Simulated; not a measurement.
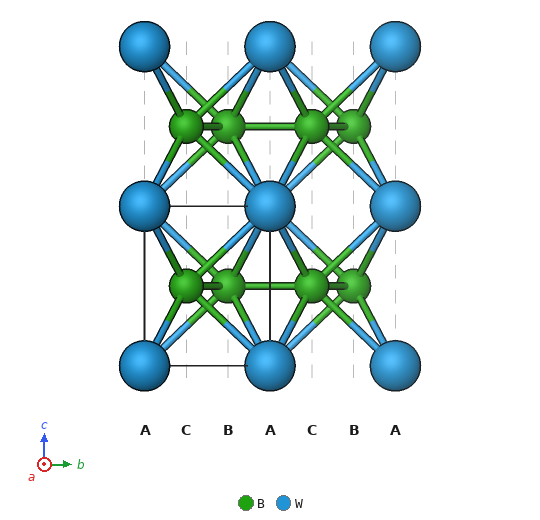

Projection along an edge of the hexagonal mesh, stacking direction c upwards. The dashed lines mark the three columns A (0, 0), B (1/3, 2/3) and C (2/3, 1/3). The sequence starts with the first layer at or above the cell's origin.

System B2W (space group P6/mmm, No. 191); source of the atomic positions: the geometry relaxed with DFT PBEsol, scalar-relativistic, plane waves, PAW.

Give the sequence of layers in one repeat, with element and column.

W(A) – B(B)+B(C) (two layers in 3.32 Å).

Heights of the layers:

| layer | atoms (column) | height (Å) | to next (Å) |
| --- | --- | --- | --- |
| 1 | W(A) | 0.00 | 1.66 |
| 2 | B(B)+B(C) | 1.66 | 1.66 |

A run of the PBEsol cell relaxation behind this (3 atoms in its input) took 27 s on one thread of Arm Neoverse V2, with a peak memory of 0.38 GiB. The host was shared, and the program was a development build.
